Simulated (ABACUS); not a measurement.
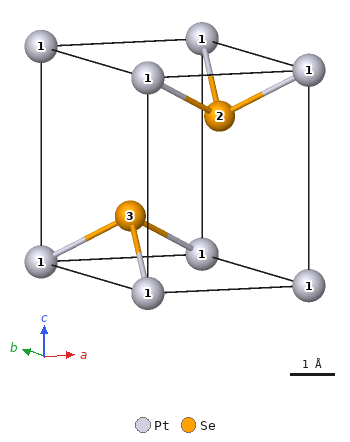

Fig. 1: The input geometry (ball-and-stick view of the cell of the calculation, seen at an oblique angle; atoms are numbered from 1 in the order of the input). Near neighbours in the crystal (not all of them lie inside the picture): Pt has 6 Se at 2.49 Å; Se has 3 Pt at 2.49 Å.

Band-structure run, with input and output: PtSe$_{2}$ (part 1 of 2)

PtSe$_{2}$ (P-3m1, 3 atoms in the cell), computed with Kohn-Sham DFT of a periodic cell, PBE, spin-orbit coupling, PseudoDojo NC FR 0.4 PBE stringent, no spin polarisation (ABACUS 3.10.1).

The structure derives from an entry of the Crystallography Open Database. It belongs to a series of runs on one base structure; here: bands on the converged density.

**Log**
```
ABACUS v3.10.1

               Atomic-orbital Based Ab-initio Computation at UStc

 ------------------------------------------------------------------------------------

 READING GENERAL INFORMATION
                           global_out_dir = OUT.PtSe2/
                           global_in_card = INPUT
                               pseudo_dir = ./
                              orbital_dir = ./
                                    DSIZE = 4
                                    GSIZE = 1

 READING UNITCELL INFORMATION
                                    ntype = 2
                  lattice constant (Bohr) = 1.88973
              lattice constant (Angstrom) = 1

 READING ATOM TYPE 1
                               atom label = Pt
                      L=0, number of zeta = 3
                      L=1, number of zeta = 2
                      L=2, number of zeta = 2
                      L=3, number of zeta = 1
             number of atom for this type = 1
               magnetization of element 1 = [ 0, 0, 0 ]

 READING ATOM TYPE 2
                               atom label = Se
                      L=0, number of zeta = 3
                      L=1, number of zeta = 3
                      L=2, number of zeta = 2
             number of atom for this type = 2
               magnetization of element 2 = [ 0, 0, 0 ]

                        TOTAL ATOM NUMBER = 3
DIRECT COORDINATES
    atom                   x                   y                   z     mag                  vx                  vy                  vz
taud_Pt1            0.0000000000        0.0000000000        0.0000000000  0.0000        0.0000000000        0.0000000000        0.0000000000
taud_Se1            0.6666666667        0.3333333333        0.7500000000  0.0000        0.0000000000        0.0000000000        0.0000000000
taud_Se2            0.3333333333        0.6666666667        0.2500000000  0.0000        0.0000000000        0.0000000000        0.0000000000

                          Volume (Bohr^3) = 410.269
                             Volume (A^3) = 60.7955

 Lattice vectors: (Cartesian coordinate: in unit of a_0)
               +3.724                  +0                  +0
               -1.862            +3.22508                  +0
                   +0                  +0              +5.062
 Reciprocal vectors: (Cartesian coordinate: in unit of 2 pi/a_0)
            +0.268528           +0.155035                  -0
                   -0            +0.31007                  -0
                   +0                  -0            +0.19755
 The esolver type has been set to : ksdft_lcao

                PAO radial cut off (Bohr) = 10

 Read in pseudopotential file is Pt.upf
                     pseudopotential type = NC
          exchange-correlation functional = PBE
                 nonlocal core correction = 1
                        valence electrons = 18
                                     lmax = 3
                           number of zeta = 6
                     number of projectors = 14
                           L of projector = 0
                           L of projector = 0
                           L of projector = 1
                           L of projector = 1
                           L of projector = 1
                           L of projector = 1
                           L of projector = 2
                           L of projector = 2
                           L of projector = 2
                           L of projector = 2
                           L of projector = 3
                           L of projector = 3
                           L of projector = 3
                           L of projector = 3
                PAO radial cut off (Bohr) = 10

 Read in pseudopotential file is Se.upf
                     pseudopotential type = NC
          exchange-correlation functional = PBE
                 nonlocal core correction = 1
                        valence electrons = 24
                                     lmax = 2
                           number of zeta = 8
                     number of projectors = 10
                           L of projector = 0
                           L of projector = 0
                           L of projector = 1
                           L of projector = 1
                           L of projector = 1
                           L of projector = 1
                           L of projector = 2
                           L of projector = 2
                           L of projector = 2
                           L of projector = 2
     initial pseudo atomic orbital number = 72

 SETUP THE ELECTRONS NUMBER
            electron number of element Pt = 18
      total electron number of element Pt = 18
            electron number of element Se = 24
      total electron number of element Se = 48
            AUTOSET number of electrons:  = 66
                           occupied bands = 66
                                   NLOCAL = 140
                                   NBANDS = 92
                                   NBANDS = 92
                                   NLOCAL = 140

%%%%%%%%%%%%%%%%%%%%%%%%%%%%%%%%%%%%%%%%%%%%%%%%%%%%%%%%%%%%%%%%%%%%%%%%%%%%%%%%%%%%%%%%%%%%%%%%%%%%%%%%%%
 Warning: the number of valence electrons in pseudopotential > 10 for Pt: [Xe] 4f14 5d9 6s1
 Warning: the number of valence electrons in pseudopotential > 6 for Se: [Ar] 3d10 4s2 4p4
 Pseudopotentials with additional electrons can yield (more) accurate outcomes, but may be less efficient.
 If you're confident that your chosen pseudopotential is appropriate, you can safely ignore this warning.
%%%%%%%%%%%%%%%%%%%%%%%%%%%%%%%%%%%%%%%%%%%%%%%%%%%%%%%%%%%%%%%%%%%%%%%%%%%%%%%%%%%%%%%%%%%%%%%%%%%%%%%%%%

 SETUP THE PLANE WAVE BASIS
 energy cutoff for charge/potential (unit:Ry) = 420
            fft grid for charge/potential = [ 45, 45, 64 ]
                        fft grid division = [ 5, 5, 4 ]
        big fft grid for charge/potential = [ 9, 9, 16 ]
                                     nbxx = 324
                                     nrxx = 32400

 SETUP PLANE WAVES FOR CHARGE/POTENTIAL
                    number of plane waves = 59571
                         number of sticks = 1417

 PARALLEL PW FOR CHARGE/POTENTIAL
     PROC   COLUMNS(POT)             PW
        1            355          14899
        2            354          14890
        3            354          14892
        4            354          14890
 --------------- sum -------------------
        4           1417          59571
                            number of |g| = 2514
                                  max |g| = 37.9684
                                  min |g| = 0

----------- Double Check Mixing Parameters Begin ------------
mixing_type: broyden
mixing_beta: 0.4
mixing_gg0: 1
mixing_gg0_min: 0.1
mixing_beta_mag: 1.6
mixing_gg0_mag: 0
mixing_ndim: 8
----------- Double Check Mixing Parameters End ------------

 SETUP K-POINTS
                                    nspin = 4
                                   nkstot = 93
K-POINTS DIRECT COORDINATES
 KPOINTS    DIRECT_X    DIRECT_Y    DIRECT_Z  WEIGHT
       1  0.00000000  0.00000000  0.00000000  1.0000
       2  0.05000000  0.00000000  0.00000000  1.0000
       3  0.10000000  0.00000000  0.00000000  1.0000
       4  0.15000000  0.00000000  0.00000000  1.0000
       5  0.20000000  0.00000000  0.00000000  1.0000
       6  0.25000000  0.00000000  0.00000000  1.0000
       7  0.30000000  0.00000000  0.00000000  1.0000
       8  0.35000000  0.00000000  0.00000000  1.0000
       9  0.40000000  0.00000000  0.00000000  1.0000
      10  0.45000000  0.00000000  0.00000000  1.0000
      11  0.50000000  0.00000000  0.00000000  1.0000
      12  0.48333333  0.03333333  0.00000000  1.0000
      13  0.46666667  0.06666667  0.00000000  1.0000
      14  0.45000000  0.10000000  0.00000000  1.0000
      15  0.43333333  0.13333333  0.00000000  1.0000
      16  0.41666666  0.16666666  0.00000000  1.0000
      17  0.40000000  0.20000000  0.00000000  1.0000
      18  0.38333333  0.23333333  0.00000000  1.0000
      19  0.36666666  0.26666666  0.00000000  1.0000
      20  0.35000000  0.30000000  0.00000000  1.0000
      21  0.33333333  0.33333333  0.00000000  1.0000
      22  0.30000000  0.30000000  0.00000000  1.0000
      23  0.26666666  0.26666666  0.00000000  1.0000
      24  0.23333333  0.23333333  0.00000000  1.0000
      25  0.20000000  0.20000000  0.00000000  1.0000
      26  0.16666666  0.16666666  0.00000000  1.0000
      27  0.13333333  0.13333333  0.00000000  1.0000
      28  0.10000000  0.10000000  0.00000000  1.0000
      29  0.06666667  0.06666667  0.00000000  1.0000
      30  0.03333333  0.03333333  0.00000000  1.0000
[... 63 further k points ...]

           k-point number in this process = 93
       minimum distributed K point number = 93

[... K-POINTS CARTESIAN COORDINATES: 93 rows ...]

[... K-POINTS DIRECT COORDINATES: 93 rows ...]

 SETUP PLANE WAVES FOR WAVE FUNCTIONS
     energy cutoff for wavefunc (unit:Ry) = 105
              fft grid for wave functions = [ 45, 45, 64 ]
                    number of plane waves = 9081
                         number of sticks = 421

 PARALLEL PW FOR WAVE FUNCTIONS
     PROC   COLUMNS(POT)             PW
        1            105           2271
        2            106           2270
        3            106           2270
        4            104           2270
 --------------- sum -------------------
        4            421           9081

 SET NONLOCAL PSEUDOPOTENTIAL PROJECTORS
 SET NONLOCAL PSEUDOPOTENTIAL PROJECTORS
 max number of nonlocal projetors among all species is 14

 -------------------------------------------
 NONSELF-CONSISTENT
 -------------------------------------------

 SETUP SEARCHING RADIUS FOR PROGRAM TO SEARCH ADJACENT ATOMS
                  longest orb rcut (Bohr) = 7
   longest nonlocal projector rcut (Bohr) = 1.94
                     search radius (Bohr) = 17.9
              searching radius is (Bohr)) = 17.9
         searching radius unit is (Bohr)) = 1.89
                         PeriodicBoundary = 1
                        Radius(unit:lat0) = 9.46
                                   glayer = [ 4, 4, 3 ]
                             glayer_minus = [ 3, 3, 2 ]

Find the coordinate range of the input atom(unit:lat0).
                                  min_tau = [ -16.8, -9.68, -10.1 ]
                                  max_tau = [ 18.6, 11.8, 13.9 ]
                                BoxNumber = [ 7, 7, 5 ]

 SETUP EXTENDED REAL SPACE GRID FOR GRID INTEGRATION
                          real space grid = [ 45, 45, 64 ]
                 big cell numbers in grid = [ 9, 9, 16 ]
             meshcell numbers in big cell = [ 5, 5, 4 ]
                        extended fft grid = [ 11, 11, 12 ]
                dimension of extened grid = [ 32, 32, 41 ]
                            UnitCellTotal = 75
              Atom number in sub-FFT-grid = 3
    Local orbitals number in sub-FFT-grid = 140
                                ParaV.nnr = 178428
                                 init_chg = file
 try to read charge from file
 Read in the charge density: OUT.PtSe2//PtSe2-CHARGE-DENSITY.restart

 LCAO ALGORITHM --------------- ION=   1  ELEC=   1--------------------------------
[... levels at 93 k points of this process ...]

total magnetism (Bohr mag/cell)	7.03500e-14	-7.10523e-14	3.44355e-13
       absolute magnetism (Bohr mag/cell) = 1.32292e-12

 Density error is 0.00000000000
----------------------------------------------------------
     Energy           Rydberg                 eV
----------------------------------------------------------
 E_KohnSham     -1614.2823940624     -21963.4387403294
 E_KS(sigma->0) -1614.2819918550     -21963.4332680170
 E_Harris       -1614.2823940624     -21963.4387403294
 E_band         -242.2485875879      -3295.9611236481
 E_one_elec     -1259.1878674667     -17132.1298500154
 E_Hartree      593.0124579291       8068.3484128212
 E_xc           -163.0669408214      -2218.6395505992
 E_Ewald        -785.0392392887      -10681.0068079112
 E_entropy(-TS) -0.0008044148        -0.0109446247
 E_descf        0.0000000000         0.0000000000
 E_exx          0.0000000000         0.0000000000
 E_Fermi        1.0669397642         14.5164602164
----------------------------------------------------------

 charge density convergence is achieved
 final etot is -21963.438740 eV
 EFERMI = 14.516460216 eV

 STATE ENERGY(eV) AND OCCUPATIONS    NSPIN == 4
 1/93 kpoint (Cartesian) = 0.0000 0.0000 0.0000 (1872 pws)
       1       -194.520      0.0107527
       2       -194.520      0.0107527
       3       -194.520      0.0107527
       4       -194.520      0.0107527
       5       -137.975      0.0107527
       6       -137.975      0.0107527
       7       -137.974      0.0107527
       8       -137.974      0.0107527
       9       -132.123      0.0107527
      10       -132.123      0.0107527
      11       -132.122      0.0107527
      12       -132.122      0.0107527
      13       -132.098      0.0107527
      14       -132.098      0.0107527
      15       -132.098      0.0107527
      16       -132.098      0.0107527
      17       -85.1859      0.0107527
      18       -85.1859      0.0107527
      19       -49.2898      0.0107527
      20       -49.2898      0.0107527
      21       -35.2802      0.0107527
      22       -35.2802      0.0107527
      23       -35.2072      0.0107527
      24       -35.2072      0.0107527
      25       -34.7625      0.0107527
      26       -34.7625      0.0107527
      27       -34.7423      0.0107527
      28       -34.7423      0.0107527
      29       -34.7313      0.0107527
      30       -34.7313      0.0107527
      31       -34.7193      0.0107527
      32       -34.7193      0.0107527
      33       -33.8749      0.0107527
      34       -33.8749      0.0107527
      35       -33.8715      0.0107527
      36       -33.8715      0.0107527
      37       -33.8503      0.0107527
      38       -33.8503      0.0107527
      39       -33.8404      0.0107527
      40       -33.8404      0.0107527
      41       -33.8339      0.0107527
      42       -33.8339      0.0107527
      43       -33.8324      0.0107527
      44       -33.8324      0.0107527
      45       -1.34171      0.0107527
      46       -1.34171      0.0107527
      47        1.48167      0.0107527
      48        1.48167      0.0107527
      49        7.17022      0.0107527
      50        7.17022      0.0107527
      51        7.62706      0.0107527
      52        7.62706      0.0107527
      53        7.96067      0.0107527
      54        7.96067      0.0107527
      55        10.1931      0.0107527
      56        10.1931      0.0107527
      57        10.4908      0.0107527
      58        10.4908      0.0107527
      59        11.9739      0.0107527
      60        11.9739      0.0107527
      61        13.0304      0.0107527
      62        13.0304      0.0107527
      63        13.5389      0.0107527
      64        13.5389      0.0107527
      65        14.8252    2.23493e-05
      66        14.8252    2.23493e-05
      67        15.8234    4.77886e-14
      68        15.8234    4.77886e-14
      69        15.9333    5.31320e-15
      70        15.9333    5.31320e-15
      71        18.3127    1.14150e-35
      72        18.3127    1.14150e-35
      73        18.6858    6.56615e-39
      74        18.6858    6.56615e-39
      75        21.5211    1.54767e-63
      76        21.5211    1.54767e-63
      77        22.1531    5.01389e-69
      78        22.1531    5.01389e-69
      79        26.8085        0.00000
      80        26.8085        0.00000
      81        26.8418        0.00000
      82        26.8418        0.00000
      83        27.1507        0.00000
      84        27.1507        0.00000
      85        27.2194        0.00000
      86        27.2194        0.00000
      87        27.3845        0.00000
      88        27.3845        0.00000
      89        27.6231        0.00000
      90        27.6231        0.00000
      91        27.8429        0.00000
      92        27.8429        0.00000

 2/93 kpoint (Cartesian) = 0.013426 0.0077517 0.0000 (1876 pws)
       1       -194.520      0.0107527
       2       -194.520      0.0107527
       3       -194.520      0.0107527
       4       -194.520      0.0107527
       5       -137.975      0.0107527
       6       -137.975      0.0107527
       7       -137.974      0.0107527
       8       -137.974      0.0107527
       9       -132.123      0.0107527
      10       -132.123      0.0107527
      11       -132.122      0.0107527
      12       -132.122      0.0107527
      13       -132.098      0.0107527
      14       -132.098      0.0107527
      15       -132.098      0.0107527
      16       -132.098      0.0107527
      17       -85.1859      0.0107527
      18       -85.1859      0.0107527
      19       -49.2902      0.0107527
      20       -49.2902      0.0107527
      21       -35.2804      0.0107527
      22       -35.2804      0.0107527
      23       -35.2073      0.0107527
      24       -35.2073      0.0107527
      25       -34.7624      0.0107527
      26       -34.7624      0.0107527
      27       -34.7431      0.0107527
      28       -34.7431      0.0107527
      29       -34.7308      0.0107527
      30       -34.7308      0.0107527
      31       -34.7194      0.0107527
      32       -34.7194      0.0107527
      33       -33.8748      0.0107527
      34       -33.8748      0.0107527
      35       -33.8716      0.0107527
      36       -33.8716      0.0107527
      37       -33.8502      0.0107527
      38       -33.8502      0.0107527
      39       -33.8406      0.0107527
      40       -33.8406      0.0107527
      41       -33.8338      0.0107527
      42       -33.8338      0.0107527
      43       -33.8324      0.0107527
      44       -33.8324      0.0107527
      45       -1.31316      0.0107527
      46       -1.31316      0.0107527
      47        1.46833      0.0107527
      48        1.46833      0.0107527
      49        7.20318      0.0107527
      50        7.20318      0.0107527
      51        7.64666      0.0107527
      52        7.64666      0.0107527
      53        7.98071      0.0107527
      54        7.98071      0.0107527
      55        10.1667      0.0107527
      56        10.1667      0.0107527
      57        10.4609      0.0107527
      58        10.4609      0.0107527
      59        11.9075      0.0107527
      60        11.9075      0.0107527
      61        12.9706      0.0107527
      62        12.9706      0.0107527
      63        13.4702      0.0107527
      64        13.4702      0.0107527
      65        14.7565    8.77071e-05
      66        14.7565    8.77071e-05
      67        15.7677    1.45623e-13
      68        15.7677    1.45623e-13
      69        15.9157    7.54997e-15
      70        15.9157    7.54997e-15
      71        18.5359    1.31601e-37
      72        18.5359    1.31601e-37
```

The ABACUS run behind this: 3 atoms in its input, one SCF iteration, on 4 MPI ranks of AMD EPYC 7R13 (Zen 3). Launch command: `OMP_NUM_THREADS=1 mpirun -np 4 abacus > log`.
